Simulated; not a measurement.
# SnO2: what the fields show

```xyz
6
Lattice="0.0000 -5.3925 0.0000 -3.3059 0.0000 0.0000 0.0000 1.7975 -4.3550" Properties=species:S:1:pos:R:3 pbc="T T T"
Sn   -1.6530    0.8987   -2.1775
Sn    0.0000   -1.7975   -2.1775
O    -1.6530   -0.8987   -1.2031
O     0.0000   -3.5950   -1.2031
O    -1.6530   -2.6963   -3.1519
O     0.0000    0.0000   -3.1519
```

Space group C2/m; a structure from a database of computed crystals, not necessarily the ambient phase; changed on purpose from its base cell (strain +0.0300 x Voigt [1, -1, 0, 0, 0, 0], atoms carried along).

Theory: DFT r2SCAN, scalar-relativistic, plane waves, PAW.

In a PAW calculation such maps are meaningful between the atoms, not at the nuclei.

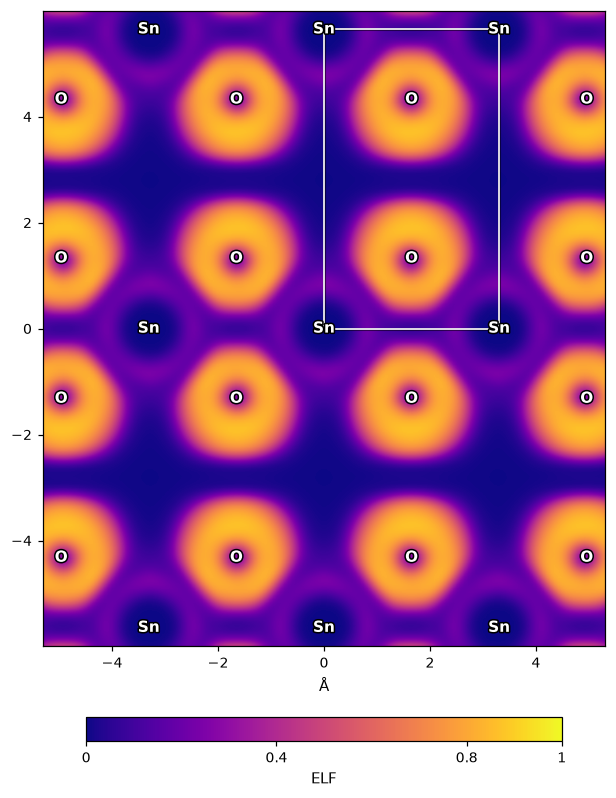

Figure 1. ELF on the (101̄) plane of the conventional cell.

Interpret the plot.

Answer. The plane passes through Sn and O nuclei. Sn–O (2.12 Å): the ELF peaks at about 0.80 in the valence shell of O, 0.6 Å from its nucleus, and is about 0.25 at the midpoint (no localised pair shows between them). The ELF also peaks beside O, away from the bonds: lone-pair regions.

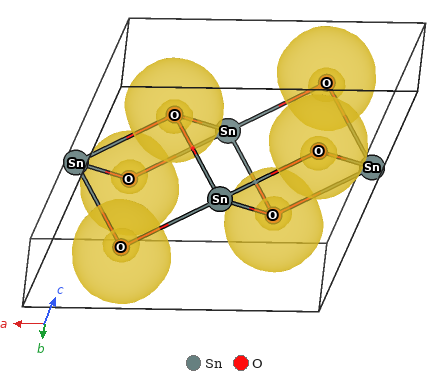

Figure 2. Isosurface of the electron localisation function at 0.65 (yellow), seen at an oblique angle. Core shells and regions of very low density are left out. Sticks mark near contacts.

Identify the bonds, lone pairs and shells in this picture.

Answer. The ELF exceeds this value in four regions wrapped around O (the valence shell of each), counted in one cell of 6 atoms. Regions shared between cells count once. Profiles from the grid: Sn–O (2.04 Å): the ELF peaks at about 0.80 in the valence shell of O, 0.6 Å from its nucleus, and is about 0.25 at the midpoint (no localised pair shows between them).

Does the calculation give a band gap?

Answer. It is gapped, with a Kohn–Sham gap of 2.4 eV at the computed k-points (the band edges may lie off the mesh, which would make the gap smaller).

Run time: the r2SCAN single point behind this (3 atoms in its input) took 49 s of wall time on one thread of Arm Neoverse V1, with a peak memory of 0.65 GiB. Launch command: `dft run input.yaml --threads 1 --pin off --max-ram 2560MiB --backend cpu --events-out ev --progress --plain --runs-dir out`. The host was shared with other jobs. The program was a development build.
